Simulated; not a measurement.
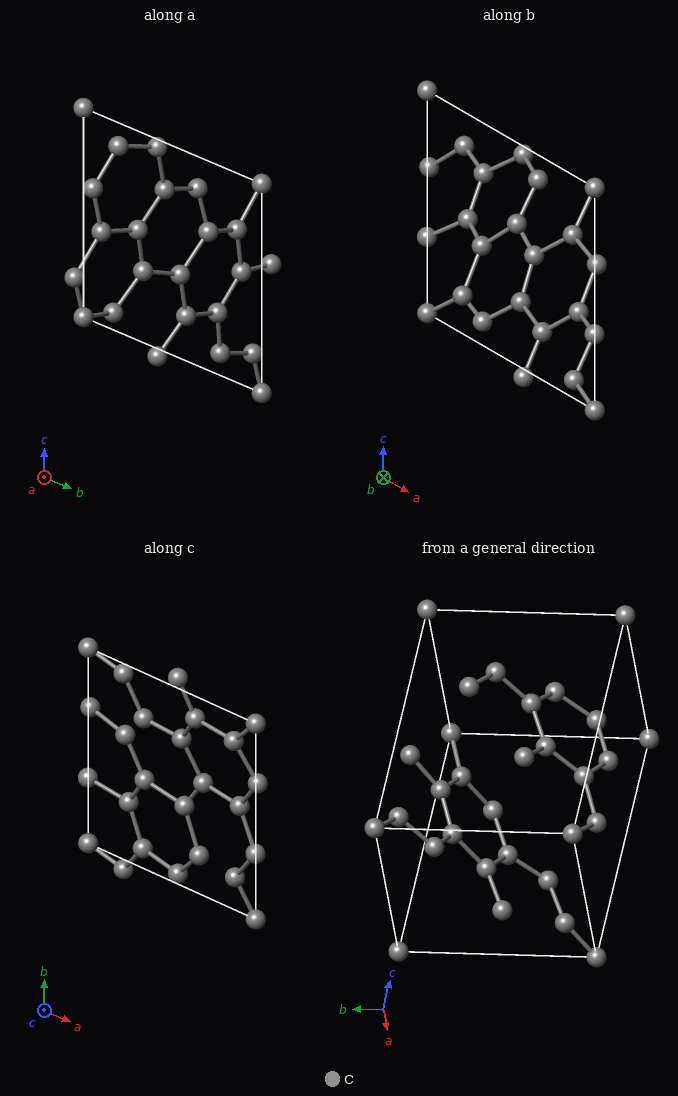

Structure drawing (ball-and-stick), viewed along the a axis, along the b axis, along the c axis and from a general direction. The box is the unit cell; atoms on or close to its faces, edges and corners are drawn wherever they repeat.

Bond cut-offs: C–C up to 1.76 Å (cut-off distances).

The composition is C.

Q: How is C coordinated?

A: Each C has three C in a distorted trigonal planar arrangement.

Q: In how many dimensions do the bonds extend?

A: The contacts within bonding distance build C layers parallel to (11-1).

It derives from a structure as deposited in the Crystallography Open Database. Later steps of the study changed the cell or its atoms. It went into a calculation with the program.

At this level of theory the cell isn't at rest (force components up to 4.4 eV/Å), so its distances can differ from those at equilibrium, the more so the softer the solid.

Run time: the PBE+D3(BJ) single point behind this (18 atoms in its input) took 14 s (wall time) on 4 threads (processor not recorded). The command was `dft run input.yaml --threads 4 --pin off --max-ram 5120MiB --backend cpu --events-out ev --progress --plain --runs-dir out`. The program was a development build.
